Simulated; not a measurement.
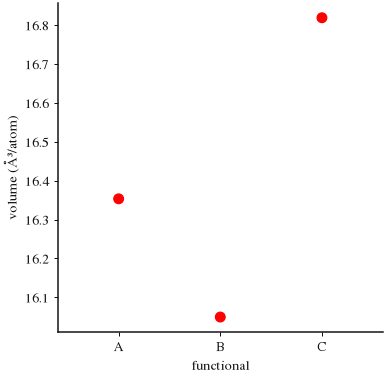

The picture above shows the volume by functional for YSi₂Ir₂, space group P4/nmm (No. 129). The labels are replaced by letters. In alphabetical order the cases are: LDA; PBE; PBE+D3(BJ).

The cell holds 10 atoms.

Computed with an electronic-structure code: volume and cell lengths of one structure relaxed by several density functionals; plane waves with PAW datasets, Γ-centred k mesh. All runs: no spin polarisation.

- occupations: Gaussian
- smearing width: 0.1 eV

The space group named is that of the starting cell.

### Which letter stands for which functional?

A: PBE+D3(BJ) (16.4 Å³/atom); B: LDA (16.0 Å³/atom); C: PBE (16.8 Å³/atom).

Timing: 3 of the runs behind this (inputs of 10 atoms) took 1.9 to 3 min of wall time each, on 2 threads of Arm Neoverse V1. The hosts were shared, so the times are rough. The program was a development build.
